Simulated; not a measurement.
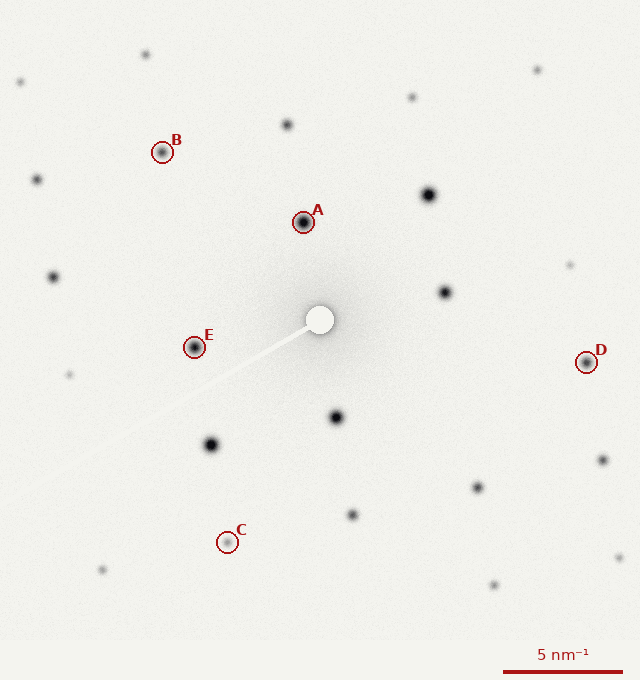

Computed electron diffraction pattern, 80 kV, single scattering only, B = 0.5 Å². The zone axis points towards the electron source and the pattern is seen from the source side.

The sample is AlN, space group P6_3mc (No. 186), a = 3.14 Å, c = 5.05 Å (hexagonal axes). Structure: the input geometry of an electronic-structure calculation (not necessarily at equilibrium).

Spot A is indexed 0 -1 1 and spot B 1 -3 0.

**What are the indices of the remaining marked spots?**

C = −4A + B = 1 1 -4 (d = 0.984 Å). D = 3A − 2B = -2 3 3 (d = 0.878 Å). E = −2A + B = 1 -1 -2 (d = 1.851 Å).

**Give [uvw].**

The cross product of A and B is parallel to [311]; every spot obeys hu + kv + lw = 0.

**What are the spacings of A and B and the angle between them?**

d(A) = 2.396 Å, d(B) = 1.029 Å, and the angle is 33.7°.

The calculation behind this (4 atoms in its input) needed 1.6 s of wall time on 2 threads of Arm Neoverse N1, with a peak memory of 0.29 GiB. The host was shared, so the time is rough. The program was a development build.
